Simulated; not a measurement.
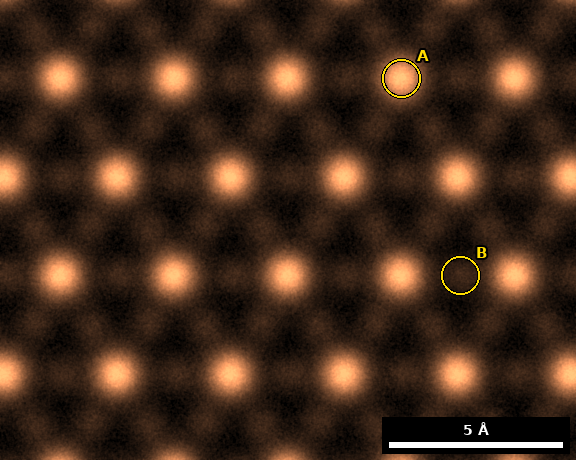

Integrated-DPC-like image of BaTiO$_{3}$ (Amm2, No. 38) along [101]. Simulated as the projected potential of neutral atoms (B = 0.5 Å²) blurred by a 0.69 Å probe, the thin-sample limit of integrated differential phase contrast. The display is stretched by a gamma of 0.8; percentages refer to the linear signal. Shot noise was added. Atomic positions: the geometry relaxed (final pressure about -2.9 GPa) with DFT, PAW plane waves, r2scan.

```
CELL_PARAMETERS angstrom
4.02844 0.00000 0.00000
0.00000 5.73492 0.00000
0.00000 0.00000 5.75160
ATOMIC_POSITIONS crystal
Ba 0.00000 0.50000 0.49107
Ti 0.50000 0.50000 0.97516
O 0.00000 0.50000 0.00870
O 0.50000 0.74281 0.76424
O 0.50000 0.25719 0.76424
Ba 0.00000 0.00000 0.99107
Ti 0.50000 0.00000 0.47516
O 0.00000 0.00000 0.50870
O 0.50000 0.24281 0.26424
O 0.50000 0.75719 0.26424
```

> What lies under each ring?

A: Ba + Ti (1 Ba and 1 Ti per 7.02 Å along the beam; the brightest kind). B: O (1 O per 7.02 Å along the beam; about 10 % of the brightest peak). Brightness is counted from the darkest point of the image.

Run time: the run behind this (10 atoms in its input) needed 2.8 min on 2 threads of Arm Neoverse V1, with a peak memory of 0.81 GiB. The command was `dft run input.yaml --threads 2 --pin off --max-ram 4096MiB --backend cpu --events-out ev --progress --plain --runs-dir out`. The host was shared with other jobs. The program was a development build.
